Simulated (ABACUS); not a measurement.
**A series of single points on LiH**

System: LiH (2 atoms in the cell).
Method: Kohn-Sham DFT of a periodic cell, PBEsol, PseudoDojo NC SR 0.4.1 PBEsol standard, no spin polarisation (ABACUS 3.10.1).

The 7 runs differ only in the geometry, by an even scaling of the cell at fixed fractional positions. The structure derives from an entry of the Crystallography Open Database.

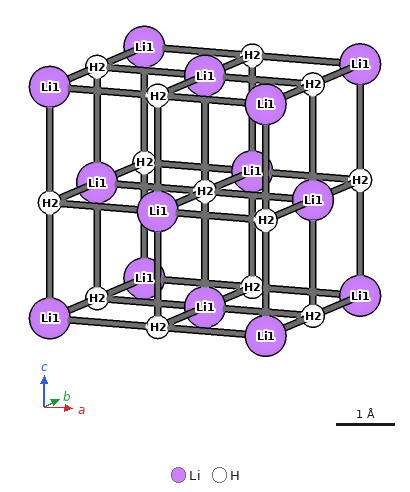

Figure 1. The structure of run 4 (ball-and-stick view of the cell 4 times as large as that of the calculation, set on its symmetry axes, seen slightly off an axis; atoms are numbered from 1 in the order of the input). An atom can appear more than once, as a periodic image.

## Input of run 4
```
INPUT_PARAMETERS
suffix              LiH
calculation         scf
basis_type          pw
pseudo_dir          ./
symmetry            1
dft_functional      pbesol
ecutwfc             74
pseudo_rcut         7
nspin               1
nbands              6
ks_solver           dav
smearing_method     fd
smearing_sigma      0.00367493
scf_thr             1e-08
scf_nmax            100
mixing_type         broyden
mixing_beta         0.7
cal_force           1
cal_stress          1
kpar                4
```

## File STRU of run 4
```
ATOMIC_SPECIES
Li 6.9400 Li.upf
H 1.0080 H.upf

LATTICE_CONSTANT
1.8897261246

LATTICE_VECTORS
0.0000000000 2.0367500000 2.0367500000
2.0367500000 0.0000000000 2.0367500000
2.0367500000 2.0367500000 0.0000000000

ATOMIC_POSITIONS
Direct

Li
0.0
1
0.0000000000 0.0000000000 0.0000000000 1 1 1

H
0.0
1
0.5000000000 0.5000000000 0.5000000000 1 1 1
```

## File KPT of run 4
```
K_POINTS
0
Gamma
11 11 11 0 0 0
```

Command:
```bash
OMP_NUM_THREADS=1 mpirun -np 4 abacus > log
```

Lattice vectors (Å) and fractional positions of run 4:
```
   0.000000    2.036750    2.036750
   2.036750    0.000000    2.036750
   2.036750    2.036750    0.000000
Li  0.000000  0.000000  0.000000
H   0.500000  0.500000  0.500000
```

Run 6 differs from it as follows:
```diff
-0.0000000000 2.0367500000 2.0367500000
-2.0367500000 0.0000000000 2.0367500000
-2.0367500000 2.0367500000 0.0000000000
+0.0000000000 2.0635524157 2.0635524157
+2.0635524157 0.0000000000 2.0635524157
+2.0635524157 2.0635524157 0.0000000000
```

## Results, with one run withheld

```csv
run,volume per atom (Å³),"free energy per atom, from the lowest run given (meV)",pressure (GPa),gap on the mesh (eV)
1,7.942,0.00,−0.33,2.94
2,8.111,0.69,−1.06,2.96
3,8.280,2.12,−1.73,2.97
4,8.449,4.23,−2.35,2.98
5,8.618,6.96,−2.90,2.99
6,8.787,?,?,?
7,8.956,14.04,−3.88,3.01
```

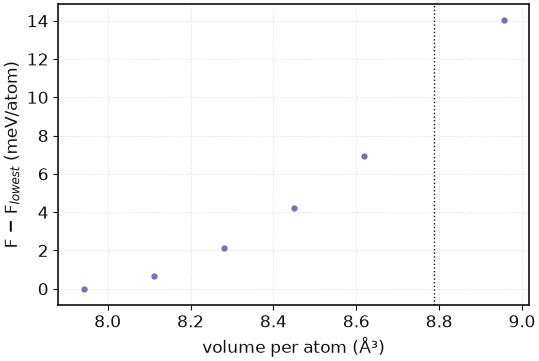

Figure 2. Free energy per atom of the runs given; the dotted line marks run 6.

Fit the runs given and predict run 6.

A cubic polynomial in V^(−2/3) (the Birch–Murnaghan form), fitted to the 6 runs given, misses them by under 0.01 meV per atom. With x = V^(−2/3) − 0.24235 Å⁻², it reads F = 3.3149 − 668.84 x + 33571 x² − 33221 x³ (meV per atom). At run 6 it gives 10.24 meV per atom, and the run itself gives 10.24. The slope of the fit gives a pressure −dF/dV of −3.36 GPa there, and the run prints −3.41 GPa. The fit has no minimum inside this range. The gap on the mesh goes, without turning, from 2.94 eV in run 1 to 3.01 eV in run 7; run 6 has 3.00 eV. These are gaps of this functional on this mesh, which can miss the band edges; they aren't the measured gap.

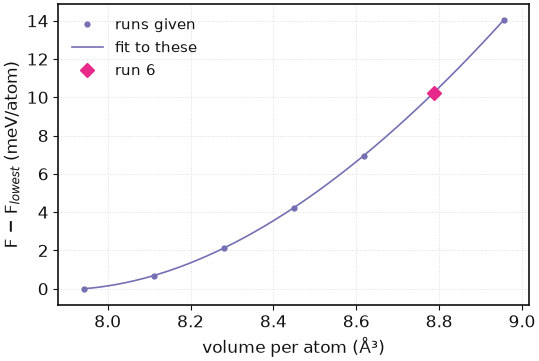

Figure 3. The fit and the withheld run.

## Some lines of the output (run 6)
```
[...]
                          Volume (Bohr^3) = 118.597
                             Volume (A^3) = 17.5742
 E_Fermi        0.0857833719         1.1671426518
 E_Fermi        0.1246553943         1.6960236483
 E_Fermi        0.1170984707         1.5932064280
 E_Fermi        0.1159758792         1.5779327873
 E_Fermi        0.1159755737         1.5779286311
 E_KS(sigma->0) -15.5200812516       -211.1615384449
 E_Fermi        0.1160258571         1.5786127714
 final etot is -211.16153844 eV
 EFERMI = 1.5786127714 eV
 TOTAL-PRESSURE: -34.124402 KBAR
 !FINAL_ETOT_IS -211.1615384448543011 eV
```

Cost: 7 timed runs behind this (PBEsol equation of state; inputs of 2 atoms) took 2.8 to 5.4 s of wall time each (median 4.3 s), on 4 MPI ranks of Intel Xeon Platinum 8259CL (Skylake/Cascade Lake). The hosts were shared, so the times are rough.
